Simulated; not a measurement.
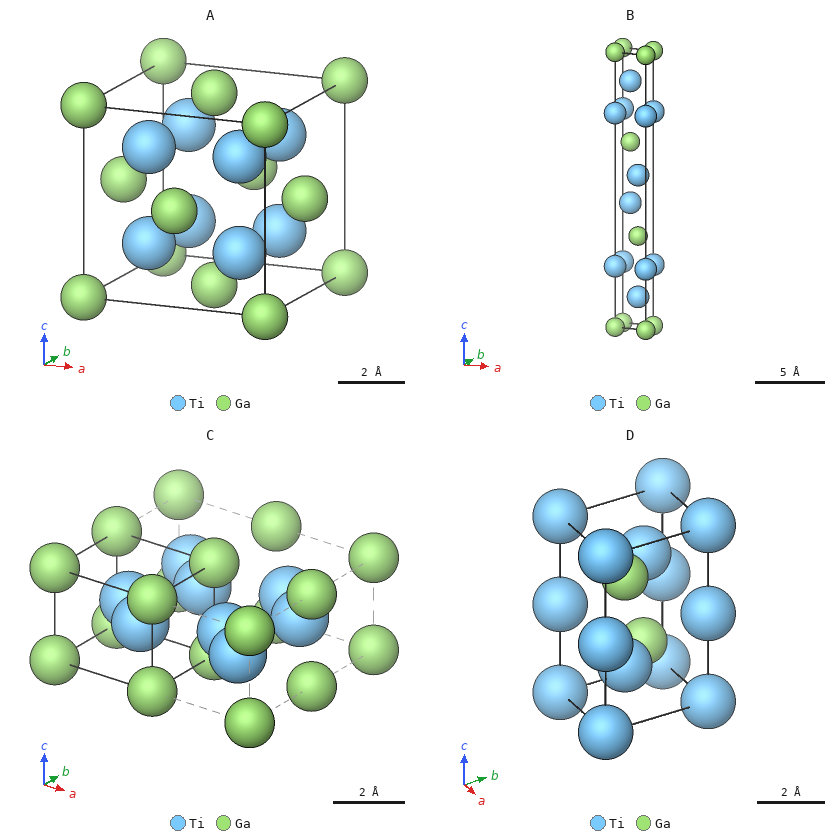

Four structures of Ti2Ga, each relaxed to rest (conventional cells in solid outline, small ones repeated, each panel with its own scale). Method: DFT PBE, scalar-relativistic, plane waves, PAW, without spin polarisation.

Give the type and space group of each panel.

A: antifluorite, Fm-3m; B: 9 atoms a cell on a rhombohedral (trigonal R) lattice, R-3m; C: AlB₂ type, P6/mmm; D: Ni₂In type, P6_3/mmc.

Rank them by energy, lowest first.

D, then B (+212 meV/atom), C (+264 meV/atom) and A (+424 meV/atom), energies at zero smearing.

Collect the results in a table.

| panel | structure | E − E(lowest) (meV/atom) | volume (Å³/atom) | gap (eV) |
| --- | --- | --- | --- | --- |
| D | P6_3/mmc | 0 | 16.2 | metal |
| B | R-3m | 212 | 17.0 | metal |
| C | P6/mmm | 264 | 16.1 | metal |
| A | Fm-3m | 424 | 18.8 | metal |

Some of these may be structure types tried for this composition rather than known phases, and the most stable form need not be among them. Gaps are taken on the k-mesh or band path of each run.

Run times: 4 timed runs behind this (PBE cell relaxation; inputs of 3 to 6 atoms) took 26 s to 2.4 min of wall time each, on one thread of various Arm Neoverse processors. The hosts were shared, and the program was a development build.
